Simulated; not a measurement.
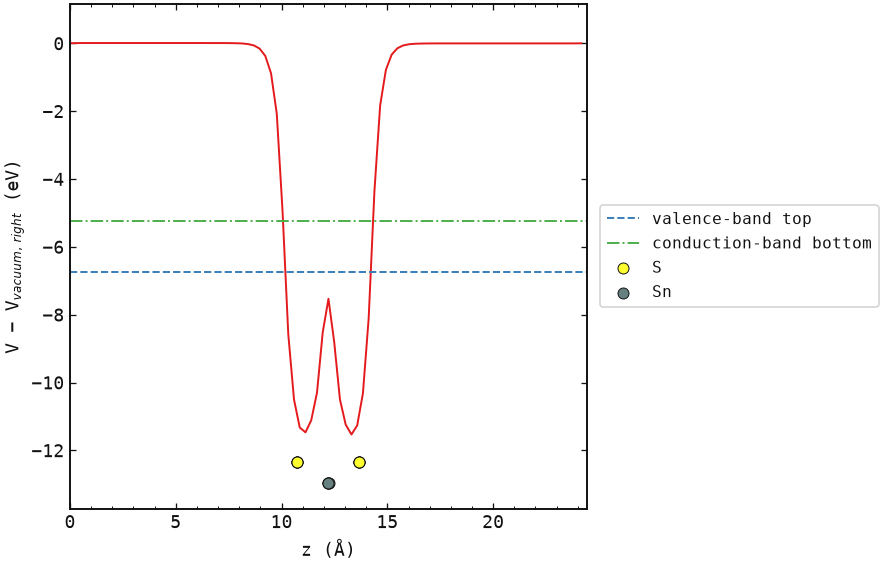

What does the plot show?

Plane-averaged electrostatic potential energy of an electron across the slab; circles at the bottom mark the heights of the atoms. System: a (001) slab cut from SnS2 (P-3m1), ended by S planes, 12 atoms in the cell, the slab at its places in the relaxed adsorbed structure. Level of theory: DFT PBE+D3(BJ), scalar-relativistic, plane waves, PAW, no spin polarisation, 3×3×1 k mesh, 420 eV cutoff.

From the vacuum level at the right face the ionisation potential is 6.75 eV and the electron affinity 5.24 eV; the left face gives the same. The slab's gap, their difference before rounding, is 1.52 eV. The two vacuum levels nearly agree, so the slab has next to no dipole along its normal. The outermost atoms are 3.0 Å apart, which leaves 21.5 Å of vacuum in a cell 24.4 Å high.

The atoms aren't at rest in this cell (largest force 0.7 eV/Å), so the relaxed material can differ.

The PBE+D3(BJ) single point behind this (12 atoms in its input) took 23 s (wall time) on 2 threads of Arm Neoverse V2, with a peak memory of 1.3 GiB. The host was shared, so the time is rough. The program was a development build.
